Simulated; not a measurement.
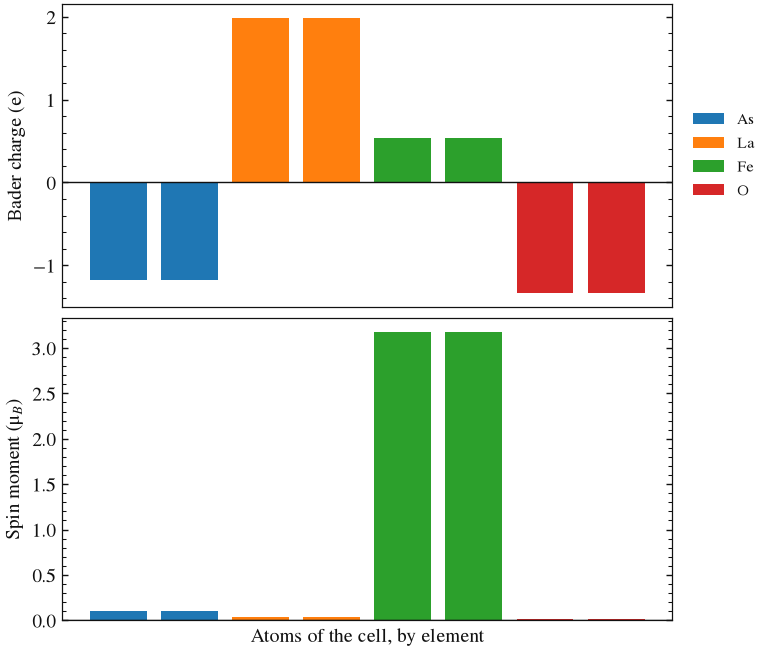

What does the plot show?

Bader charges of the atoms (positive: electrons lost), with their spin moments below. System: LaFeAsO, space group P4/nmm (No. 129), 8 atoms in the cell, a database entry, rescaled. Level of theory: DFT with r2SCAN, PAW plane waves, Ueff = 2.64 eV on Fe d, spin-polarised, 6×6×3 k mesh, Gaussian smearing of 0.19 eV.

The Bader charges are La +1.98 e, Fe +0.53 e, As −1.18 e and O −1.34 e. Summed over the cell, La gives up most (4.0 e) and O takes most (2.7 e). The largest moments sit on Fe, up to 3.2 μB, all parallel; the cell's net moment is 6.7 μB.

This magnetic state lies 41 meV an atom above the lowest one found. The cell is at 9 GPa in this functional.

The run behind this (8 atoms in its input) took 12 min of wall time on one thread (processor not recorded). The program was a development build.
